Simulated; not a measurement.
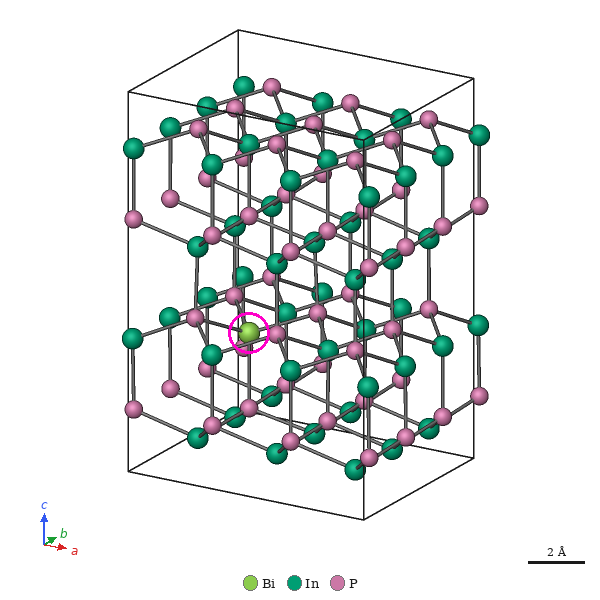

Structure drawing (ball-and-stick), viewed slightly off an axis. Thin lines show the supercell, with boundary atoms drawn in all their periodic places. The host is InP, in a cell of 72 sites, and the cell is neutral. A ring marks the defect's site.

> Describe the defect.

Bismuth on an indium site (a substitutional impurity). It is bonded to four P in a tetrahedral arrangement at about 2.7 Å.

The atoms were relaxed in the host's cell with DFT PBE, scalar-relativistic, plane waves, PAW.

The PBE relaxation behind this (72 atoms in its input) took 3.2 min of wall time on 4 threads of Arm Neoverse N1, with a peak memory of 2.5 GiB. The machine was shared, so the time is rough. The program was a development build.
